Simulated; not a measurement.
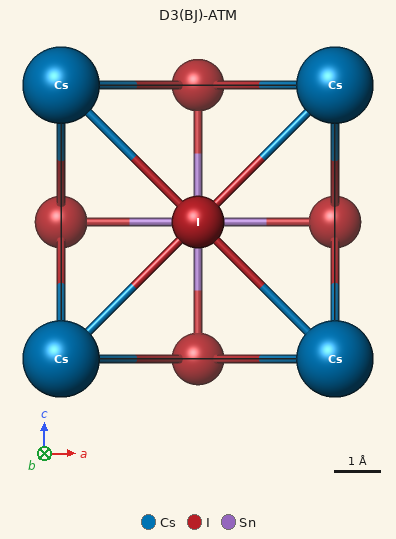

Solid CsSnI$_{3}$ (set up in Pm-3m), relaxed (cell and atoms) with several dispersion corrections. The picture shows the result with D3(BJ)-ATM. Style: ball-and-stick. Shown: the cell of the calculation, along the b axis.

Computed with an electronic-structure code: PBEsol, built-in PAW. Settings: plane-wave cutoff 420 eV; k-point mesh 5 × 5 × 5; occupations fermi-dirac; smearing width 0.05 eV; no spin polarisation; cell and atoms relaxed; force threshold 0.01 eV/Å.

```csv
dispersion correction,volume (Å³/atom),a (Å)
D3(BJ)-ATM,43.840,6.029
D3(BJ),43.668,6.022
none,45.733,6.115
D4,?,?
```

One row is withheld. What does the calculation give there?

With D4 the volume falls between D3(BJ)-ATM (43.840) and none (45.733). The calculation gives 45.334 Å³/atom (a = 6.097 Å). In order of volume: D3(BJ) < D3(BJ)-ATM < D4 < none; the spread is 4.7 %.

Whether another phase lies lower wasn't checked.

Run times: 4 timed runs behind this (inputs of 5 atoms) took 13 to 62 s of wall time each, on 2 threads of Arm Neoverse V2. The hosts were shared, so the times are rough. The program was a development build.
